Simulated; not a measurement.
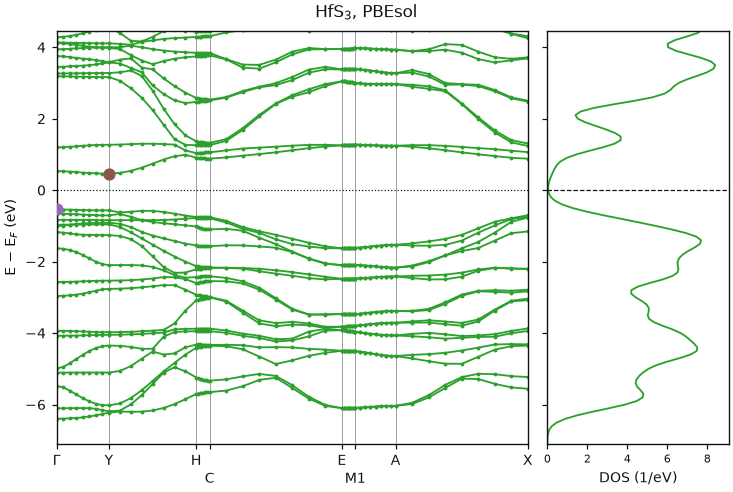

Band structure and density of states of HfS$_{3}$, space group P2_1/m (No. 11), 8 atoms in the cell (a = 5.13 Å, b = 3.60 Å, c = 9.17 Å, α = 90.00°, β = 97.56°, γ = 90.00°). Computed with an electronic-structure code: PBEsol, all-electron LAPW, no spin polarisation, no spin-orbit coupling, 5×7×3 k mesh, Fermi-Dirac smearing of 0.05 eV. Energies are counted from the Fermi level. The path runs straight from each named point to the next. The DOS curve is built from the levels of the k mesh with Gaussians 0.55 eV wide, which also blur the band edges; ripples of that width can come from the mesh.

The bands leave a gap. The gap along this path is 1.00 eV, from the valence-band top at Γ to the conduction-band bottom at Y; the smallest direct gap, at Y, is only slightly larger at 1.03 eV. At Γ the lowest conduction band lies only 0.07 eV higher. At Y the top valence band lies only 0.02 eV lower. The top valence level at Γ is a single band, not degenerate (spin aside). The next level lies only 0.12 eV lower. The top valence band spans 1.1 eV and the lowest conduction band 0.8 eV. The direct gaps are 2.88 eV at E, 1.03 eV at Y and 1.07 eV at Γ.

Spin-orbit coupling is left out, which matters for Hf. LDA, GGA and most meta-GGA functionals understate gaps. The cell is a database's computed one. In reduced coordinates of the cell that was run, Y is (0, 0, 0.5), H is (−0.471, 0, 0.611), C is (−0.5, 0, 0.5), E is (−0.5, 0.5, 0.5), M1 is (−0.529, 0.5, 0.389), A is (−0.5, 0.5, 0) and X is (−0.5, 0, 0).

Cost: the PBEsol band structure behind this (8 atoms in its input) took 67 s of wall time on 4 threads of AMD EPYC 7R43 (Zen 3), with a peak memory of 1 GiB. Command: `dft run input.yaml --threads 4 --pin off --max-ram 12288MiB --backend cpu --events-out ev --progress --plain --runs-dir out`. The host was shared, and the program was a development build.
